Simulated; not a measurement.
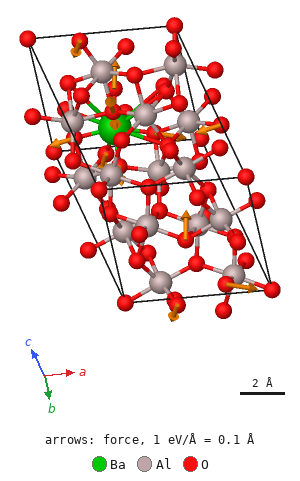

Starting geometry of a defect cell of composition BaAl$_{15}$O$_{24}$ (cell charge −1) with the computed forces as orange arrows. A ball-and-stick model of the cell of the calculation, reduced to other axes (origin shifted), seen from a free direction. Lengths and directions refer to the drawn axes.

The calculation used DFT, PBE, plane-wave PAW, default files, scalar-relativistic.

Input file:
```yaml
crystal:
  lattice:
    - [0.0, 4.846933, 4.985404]
    - [7.089941, 0.0, 4.985404]
    - [7.089941, 4.846933, 0.0]
  atoms:
    - { symbol: Ba, position: [0.9461355, 0.0843785, 0.3060165] }
    - { symbol: Al, position: [0.4461355, 0.5843785, 0.8060165] }
    - { symbol: Al, position: [0.0560165, 0.4134695, 0.1961355] }
    - { symbol: Al, position: [0.5560165, 0.9134695, 0.6961355] }
    - { symbol: Al, position: [0.3343785, 0.1961355, 0.9134695] }
    - { symbol: Al, position: [0.8343785, 0.6961355, 0.4134695] }
    - { symbol: Al, position: [0.1634695, 0.8060165, 0.0843785] }
    - { symbol: Al, position: [0.6634695, 0.3060165, 0.5843785] }
    - { symbol: Al, position: [0.5538645, 0.4156215, 0.1939835] }
    - { symbol: Al, position: [0.0538645, 0.9156215, 0.6939835] }
    - { symbol: Al, position: [0.4439835, 0.0865305, 0.3038645] }
    - { symbol: Al, position: [0.9439835, 0.5865305, 0.8038645] }
    - { symbol: Al, position: [0.1656215, 0.3038645, 0.5865305] }
    - { symbol: Al, position: [0.6656215, 0.8038645, 0.0865305] }
    - { symbol: Al, position: [0.3365305, 0.6939835, 0.4156215] }
    - { symbol: Al, position: [0.8365305, 0.1939835, 0.9156215] }
    - { symbol: O, position: [0.7774975, 0.3244785, 0.3295235] }
    - { symbol: O, position: [0.2774975, 0.8244785, 0.8295235] }
    - { symbol: O, position: [0.0795235, 0.3185005, 0.0274975] }
    - { symbol: O, position: [0.5795235, 0.8185005, 0.5274975] }
    - { symbol: O, position: [0.0744785, 0.5274975, 0.3185005] }
    - { symbol: O, position: [0.5744785, 0.0274975, 0.8185005] }
    - { symbol: O, position: [0.5685005, 0.3295235, 0.8244785] }
    - { symbol: O, position: [0.0685005, 0.8295235, 0.3244785] }
    - { symbol: O, position: [0.7225025, 0.1755215, 0.1704765] }
    - { symbol: O, position: [0.2225025, 0.6755215, 0.6704765] }
    - { symbol: O, position: [0.4204765, 0.1814995, 0.4725025] }
    - { symbol: O, position: [0.9204765, 0.6814995, 0.9725025] }
    - { symbol: O, position: [0.4255215, 0.9725025, 0.1814995] }
    - { symbol: O, position: [0.9255215, 0.4725025, 0.6814995] }
    - { symbol: O, position: [0.9314995, 0.1704765, 0.6755215] }
    - { symbol: O, position: [0.4314995, 0.6704765, 0.1755215] }
    - { symbol: O, position: [0.149702, 0.100298, 0.899702] }
    - { symbol: O, position: [0.649702, 0.600298, 0.399702] }
    - { symbol: O, position: [0.350298, 0.399702, 0.100298] }
    - { symbol: O, position: [0.850298, 0.899702, 0.600298] }
    - { symbol: O, position: [0.850298, 0.899702, 0.100298] }
    - { symbol: O, position: [0.350298, 0.399702, 0.600298] }
    - { symbol: O, position: [0.149702, 0.100298, 0.399702] }
    - { symbol: O, position: [0.649702, 0.600298, 0.899702] }
total_charge: -1
kpoints:
  mp_grid: { grid: [3, 3, 3] }
scf:
  occupations: { method: fermi_dirac, width: 0.01 }
hamiltonian:
  xc: pbe
  pseudopotentials: { kind: paw }
output:
  forces: true
  stress: true
  populations: true
  efg:
    quadrupole_moments_barn: { Ba: 0.236, Al: 0.1466, O: -0.02558 }
    contact_densities: true
relax:
  f_tol: 0.03
  max_steps: 40
```

Launched with:
```bash
dft run input.yaml --threads 1 --pin off --max-ram 3072MiB --backend cpu --events-out ev --progress --plain --runs-dir out
```

### What follows when this structure is relaxed?

It isn't relaxed: the largest force vector, on O36, is 16.05 eV/Å. The final displacements follow the starting forces only in part (cosine between the two patterns 0.77). O24 moves most: 0.62 Å along [1 −1 2]. By element the largest moves are O 0.62 Å, Ba 0.37 Å, Al 0.17 Å. The cell stays as it was. Near-neighbour distances that change, for instance: Ba1–O39 1.969 → 2.471 Å, Ba1–O17 2.028 → 2.513 Å, Ba1–O36 1.867 → 2.320 Å, Ba1–O33 3.134 → 2.717 Å. Bond angles that change, for instance: Ba1–O24–Al7 128.2° → 103.9°, Al6–O24–Al15 128.5° → 152.2°, Ba1–O25–Al16 110.6° → 91.5°. The energy falls by 15.349 eV per cell of the calculation in 5 accepted moves (6 points after the start). Largest force component: 14 eV/Å at the start, 0.028 eV/Å at the end. 1 step only repeated the SCF at the same geometry. The run took 4.9 min on 1 thread of Intel(R) Xeon(R) Platinum 8488C (Sapphire Rapids), with other jobs on the host, peak memory 1.2 GiB.

Limits of the set-up: the periodic images lie only 7.0 Å apart, so the values are limited by the cell's size; the cell is charged, on a uniform background, and energies carry no finite-size correction.
